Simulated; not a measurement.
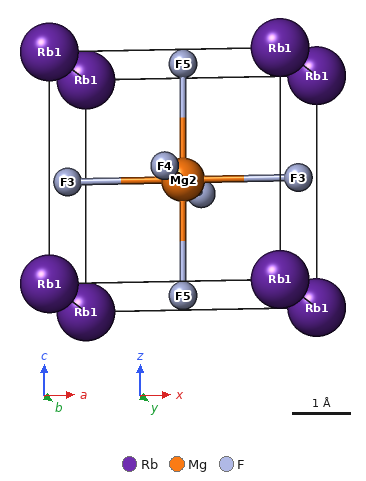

Solid RbMgF3 (Pm-3m): the cell is strained equally along x and y and separately along z, with the atoms kept at their fractional coordinates. x, y and z are the Cartesian axes of the input. The picture shows the reference cell. A ball-and-stick model of the cell of the calculation, seen along the b axis, with a slight tilt.

These are results of DFT PBE, scalar-relativistic, plane waves, PAW, not measurements. (plane-wave cutoff 420 eV; k-point mesh 6 × 6 × 6; occupations gaussian; smearing width 0.05 eV; no spin polarisation). Energies (free energies at the smearing named) are counted from the cell as listed in its source, which wasn't relaxed.

```
CELL_PARAMETERS angstrom
4.05693 0.00000 0.00000
0.00000 4.05693 0.00000
0.00000 0.00000 4.05693
ATOMIC_POSITIONS crystal
Rb 0.00000 0.00000 0.00000
Mg 0.50000 0.50000 0.50000
F 0.00000 0.50000 0.50000
F 0.50000 0.00000 0.50000
F 0.50000 0.50000 0.00000
```

> Give the energy at each point on a grid with rows −0.030, −0.015, 0.000, 0.015, 0.030 and columns −0.030, −0.015, 0.000, 0.015, 0.030 (strain along x and y; strain along z).

Rows: strain along x and y; columns: strain along z; values in meV/atom.

|  | −0.030 | −0.015 | 0.000 | 0.015 | 0.030 |
| --- | --- | --- | --- | --- | --- |
| −0.030 | 59.2 | 45.6 | 35.4 | 27.9 | 22.9 |
| −0.015 | 33.2 | 21.8 | 13.6 | 8.1 | 4.9 |
| 0.000 | 15.6 | 6.3 | 0.0 | −3.6 | −5.1 |
| 0.015 | 5.4 | −2.0 | −6.4 | −8.3 | −8.1 |
| 0.030 | 1.5 | −4.1 | −6.8 | −7.1 | −5.3 |

In pairs of (strain along x and y; strain along z): the lowest computed point lies at (0.015, 0.015) (−8.3 meV/atom), the highest at (−0.030, −0.030) (59.2 meV/atom). The valley is tilted: raising the in-plane strain is made harder by raising the strain along z. Over the ranges scanned the energy rises more along the first axis, the in-plane strain. The pressure runs from −2.1 GPa at (0.030, 0.030) to 13.0 GPa at (−0.030, −0.030).

As a map, interpolated between the computed points (dots):

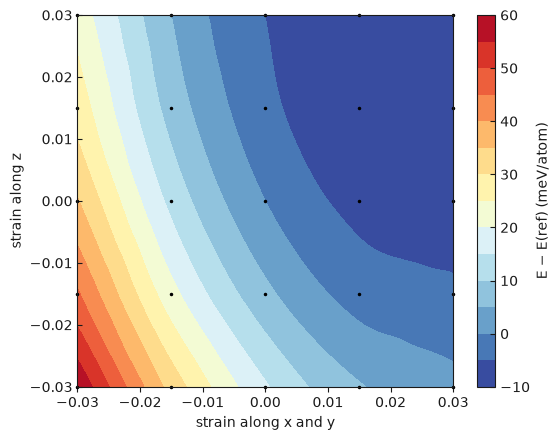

Timing: 25 of the runs behind this (PBE single point; inputs of 5 atoms) took 1.7 to 3.4 s of wall time each (median 3.3 s), on one thread (processor not recorded). The program was a development build.
